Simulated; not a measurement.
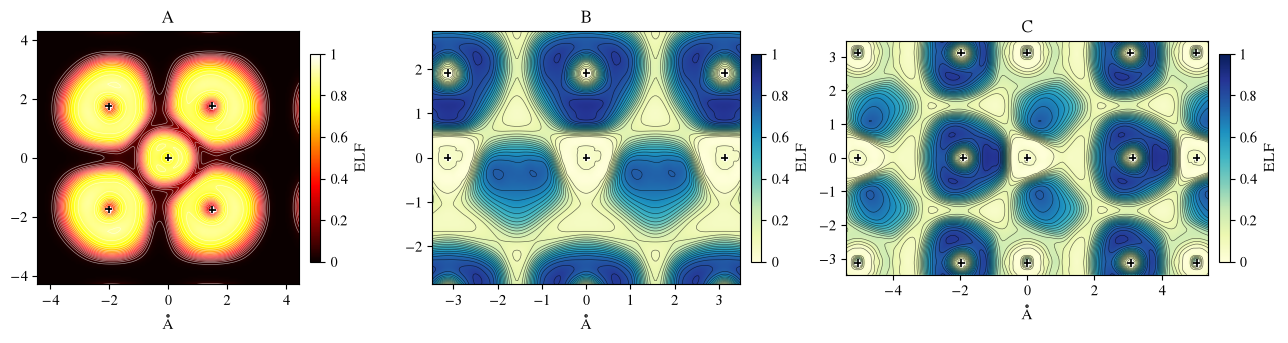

The ELF of 3 systems, each on a plane through atoms (crosses mark nuclei in the plane).

Theory: DFT PBE, scalar-relativistic, plane waves, PAW.

System 1: AlN, the (010) plane of the conventional cell. Space group P6₃mc.

```cif
data_structure
_symmetry_space_group_name_H-M 'P 1'
_symmetry_Int_Tables_number 1
_cell_length_a 3.1302
_cell_length_b 3.1302
_cell_length_c 5.0180
_cell_angle_alpha 90.000
_cell_angle_beta 90.000
_cell_angle_gamma 120.000
_cell_volume 42.58
loop_
_atom_site_label
_atom_site_type_symbol
_atom_site_fract_x
_atom_site_fract_y
_atom_site_fract_z
_atom_site_occupancy
Al1 Al 0.33333 0.66667 0.00173 1
Al2 Al 0.66667 0.33333 0.50173 1
N1 N 0.33333 0.66667 0.38327 1
N2 N 0.66667 0.33333 0.88327 1
```

System 2: Al3GaN4, the (011̄) plane of the conventional cell. Space group Pm; a structure from a database of computed crystals, not necessarily the ambient phase; computed pressure about 5 GPa in this cell.

```
Al Ga N
1.0
     5.03769    0.00000    0.00000
     0.00000    3.12544    0.00000
    -0.00336    0.00000    5.41117
Al Ga N
3 1 4
Direct
  0.50010 0.50000 0.16728
  0.00076 0.50000 0.83496
  0.00089 0.00000 0.33158
  0.49971 0.00000 0.66616
  0.11014 0.00000 0.66630
  0.12259 0.50000 0.16717
  0.62590 0.50000 0.84128
  0.62351 0.00000 0.32526
```

System 3: HfCl4, the (101̄) plane of the conventional cell. Space group P2/c; a structure from a database of computed crystals, not necessarily the ambient phase.

Which map belongs to which system?

Answer. Panel A is system 3, HfCl4: the plane holds Hf and Cl. Hf–Cl (2.32 Å): the ELF peaks at about 0.85 in the valence shell of Cl, 0.8 Å from its nucleus, and is about 0.35 at the midpoint. Panel B is system 1, AlN: the plane holds Al and N. Al–N (1.91 Å): the ELF peaks at about 0.90 in the valence shell of N, 0.7 Å from its nucleus, and is about 0.85 at the midpoint. Panel C is system 2, Al3GaN4: the plane holds Al, Ga and N. Al–N (1.90 Å): the ELF peaks at about 0.90 in the valence shell of N, 0.7 Å from its nucleus, and is about 0.85 at the midpoint.

Wall time of the runs: PBE single point (2 runs, 4 to 8 atoms), 3.8 to 47 s each on 2 to 4 threads; PBE cell relaxation (10 atoms), 7.7 min on 2 threads. They ran on various AMD EPYC, Arm Neoverse and Intel Xeon processors. Launch command of the longest: `dft run input.yaml --threads 2 --pin off --max-ram 5120MiB --backend cpu --events-out ev --progress --plain --runs-dir out`. Each time covers all that its run computed. The hosts were shared with other jobs. The program was a development build.
